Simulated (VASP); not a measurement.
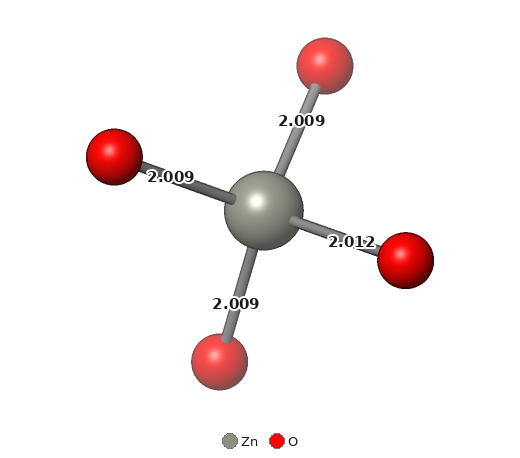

The surroundings of site Zn1 (at 0.000, 0.000, 0.003) in MgZnO₂ (P3m1), with bond lengths in Å.

Source of the atomic positions: a cell listed in the Materials Project, as set up for an electronic-structure calculation.

```
Zn Mg O
1.0
     3.30570    0.00000    0.00000
    -1.65285    2.86282    0.00000
     0.00000    0.00000    5.20910
Zn Mg O
1 1 2
Cartesian
  0.0000 0.0000 0.0166
  1.6529 0.9543 2.5876
  0.0000 0.0000 2.0281
  1.6529 0.9543 4.5982
```

Bond valence s = exp((R0 − d)/b), R0 fitted to published crystal structures with b = 0.37 Å; R0 in Å: Zn2+–O 1.689.

> Calculate the bond-valence sum of Zn1 from the bonds drawn.

3 × 0.421 + 1 × 0.418 = 1.68 v.u., against a formal valence of 2: underbonded (bonds long for this ion) by 0.32.

Further R0 (Å): Mg2+–O 1.677.

> And over the whole structure?

```
site              x, y, z  formal valence  bond-valence sum  difference
 Zn1  0.000, 0.000, 0.003              +2              1.73       -0.27
 Mg1  0.667, 0.333, 0.497              +2              1.74       -0.26
  O1  0.000, 0.000, 0.389              −2              1.75       -0.25
  O2  0.667, 0.333, 0.883              −2              1.71       -0.29
```

These sums include all anions within 5 Å. The global instability index (root mean square of the differences over all atoms) is 0.27 v.u.: above 0.2, which by the usual rule of thumb marks a strained structure, or a parameter that doesn't suit the bond. The cell was not relaxed for this table, and a volume that is off by a few per cent shifts all sums together.

The PBE single point behind this (4 atoms in its input) took 36 s on one MPI rank of Intel Xeon Platinum 8559C (Emerald Rapids). The command was `mpirun -np 1 vasp_std > vasp.out`. The host was shared with other jobs, which can slow a run.
